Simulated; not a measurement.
A periodic structure is given below.

```cif
data_structure
_symmetry_space_group_name_H-M 'P 63/m m c'
_symmetry_Int_Tables_number 194
_cell_length_a 2.9500
_cell_length_b 2.9500
_cell_length_c 4.6391
_cell_angle_alpha 90.000
_cell_angle_beta 90.000
_cell_angle_gamma 120.000
_cell_volume 34.96
loop_
_atom_site_label
_atom_site_type_symbol
_atom_site_symmetry_multiplicity
_atom_site_Wyckoff_symbol
_atom_site_fract_x
_atom_site_fract_y
_atom_site_fract_z
_atom_site_occupancy
Ti1 Ti 2 c 0.33333 0.66667 0.25000 1
```

**Describe what this structure looks like.**

The element is titanium. The space group is P6_3/mmc (No. 194); the lattice is primitive hexagonal. Prototype: hexagonal close-packed (Mg type). The cell holds two atoms. The Ti atoms are each bonded to twelve Ti in an anticuboctahedral arrangement at 2.88 to 2.95 Å. The bonds build a three-dimensional framework.

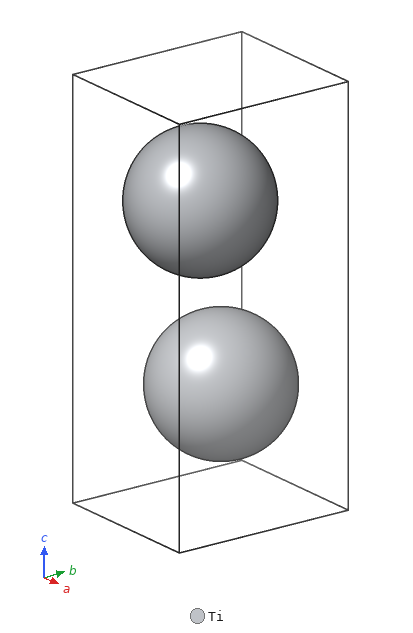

Structure drawing (spheres-only), viewed slightly off an axis. One conventional unit cell is framed, with atoms on its boundary repeated. Colours: titanium light grey.

It derives from a structure as deposited in the Crystallography Open Database. The cell was then strained or its atoms displaced on purpose. The program was used for an electronic-structure calculation on it.

Run time: the run behind this (2 atoms in its input) needed 12 s of wall time on one thread of Intel Xeon Platinum 8259CL (Skylake/Cascade Lake), with a peak memory of 0.38 GiB. The command was `dft run input.yaml --threads 1 --pin off --max-ram 3072MiB --backend cpu --events-out ev --progress --plain --runs-dir out`. The host was shared with other jobs. The program was a development build.
